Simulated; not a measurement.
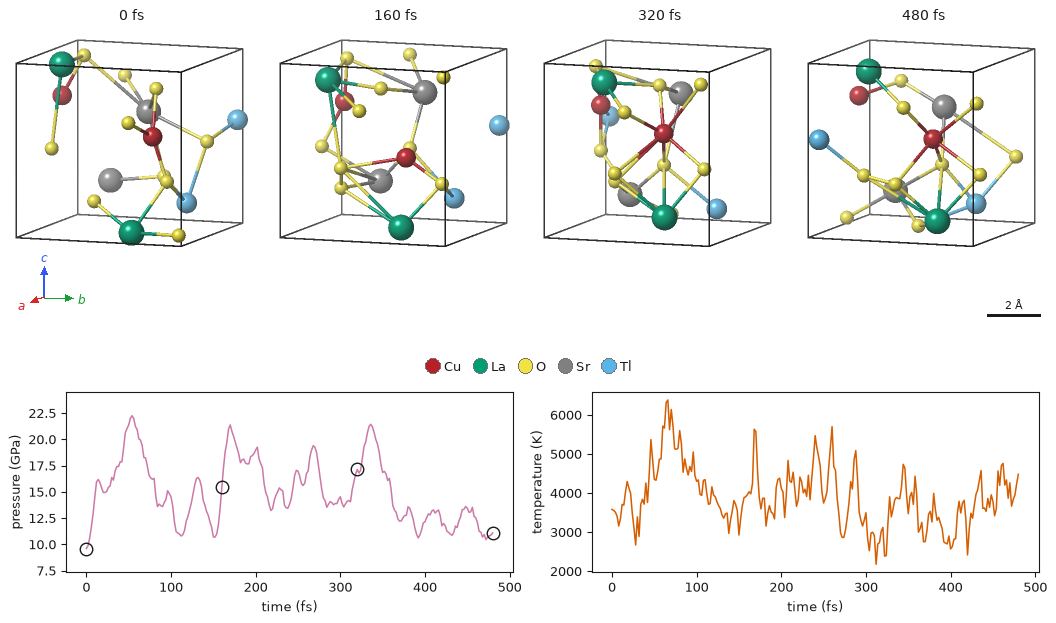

A Born-Oppenheimer molecular dynamics run of an amorphous cell of composition SrLaTlCuO5 (18 atoms in the cell), 480 fs long. Frames and the history of the run. The picture is a ball-and-stick view of the simulation cell, seen slightly off an axis. Atoms that leave the cell re-enter on the other side. Bonds to atoms that aren't drawn are left out.

All numbers below come from DFT PBE, scalar-relativistic, plane waves, PAW. Set-up: plane-wave cutoff 420 eV; k-point mesh 1 × 1 × 1; Gaussian smearing 0.1 eV; spin collinear; Langevin thermostat (NVT); set temperature 3794 K; time step 2 fs; friction 0.04 per fs.

Input
```yaml
crystal:
  lattice:
    - [6.6770510227, 0.0, 0.0]
    - [0.0, 6.6770510227, 0.0]
    - [0.0, 0.0, 6.6770510227]
  atoms:
    - { symbol: Cu, position: [0.3837891895, 0.0472153049, 0.7328554153], spin: 0.15 }
    - { symbol: Cu, position: [0.7092063523, 0.7166055769, 0.5726992331], spin: 0.15 }
    - { symbol: La, position: [-0.1051922469, 0.6582229168, 1.0437149538] }
    - { symbol: La, position: [0.7316430537, 0.1750340077, 0.9641295204] }
    - { symbol: O, position: [0.9707569971, 0.666980825, 0.6837515521], spin: 0.014 }
    - { symbol: O, position: [0.5832750097, 0.6918310171, 0.8301873059], spin: 0.014 }
    - { symbol: O, position: [0.7784936767, 0.3881604306, 0.1955509993], spin: 0.014 }
    - { symbol: O, position: [0.698225307, 0.7995287114, 0.3171130478], spin: 0.014 }
    - { symbol: O, position: [0.1826253829, 0.5904730976, 0.2688628549], spin: 0.014 }
    - { symbol: O, position: [0.7842242005, 0.1330455611, 0.4861468018], spin: 0.014 }
    - { symbol: O, position: [0.3396126512, 0.9095391033, 0.5055841252], spin: 0.014 }
    - { symbol: O, position: [0.3831200318, 0.1802118923, 0.969851807], spin: 0.014 }
    - { symbol: O, position: [0.9952759051, 0.9818771757, 0.0573465739], spin: 0.014 }
    - { symbol: O, position: [1.0404061578, 0.2987625814, 0.8150911205], spin: 0.014 }
    - { symbol: Sr, position: [0.1414754802, 0.2499205105, 0.2239536578] }
    - { symbol: Sr, position: [0.290636539, 0.5367323071, 0.6514218605] }
    - { symbol: Tl, position: [0.3934377603, 0.8057771285, 0.1549354642] }
    - { symbol: Tl, position: [0.0273447064, 0.9773166294, 0.5917420709] }
basis:
  ecutwfc: 420
kpoints:
  mp_grid: { grid: [1, 1, 1] }
hamiltonian:
  xc: pbe
scf:
  occupations: { method: gaussian, width: 0.1 }
  lower_state_search: "off"
  convergence: { dr2_threshold: 1.0e-06 }
output:
  forces: true
  stress: true
  eigenvalues: true
  populations: true
magnetization:
  spin_polarized: true
md:
  timestep: 2.0
  n_steps: 240
  ensemble: nvt_langevin
  friction: 0.04
  temperature: 3794
  initial_velocities: maxwell_boltzmann
  seed: 960607
```

Launched with:
```bash
dft run input.yaml --threads 8 --pin off --max-ram 14336MiB --backend cpu --events-out ev --progress --plain --runs-dir out
```

Question: Describe the run.

Answer: Root-mean-square distances from the starting positions over the second half, with the common drift of all atoms taken out: O 1.54 Å, Sr 0.99 Å, La 0.74 Å, Cu 0.68 Å, Tl 0.46 Å. Against the typical shortest distance between atoms in the first frame, about 2.1 Å these are large excursions, but over 480 fs one can't yet tell strong vibration from the start of diffusion. 4 of the 18 free atoms end more than three quarters of that spacing from the start. Bond changes: one O–O contact opens and closes in turn; one O–O bond forms at about 254 fs; one O–O bond breaks at about 300 fs. The mean temperature in the second half is 3664 K (standard deviation 710 K). The potential energy is still drifting at the end, so the run hasn't reached equilibrium. The potential energy in the second half lies on average 276 meV per atom above the first frame. The mean pressure there is 14.4 GPa.

Limits of the set-up: the periodic images lie only 6.7 Å apart, so the values are limited by the cell's size.

Timing: the PBE dynamics run behind this (18 atoms in its input) took 6.3 min of wall time on 8 threads of Intel Xeon 6975P-C (Granite Rapids), with a peak memory of 0.72 GiB. The host was shared, so the time is rough. The program was a development build.
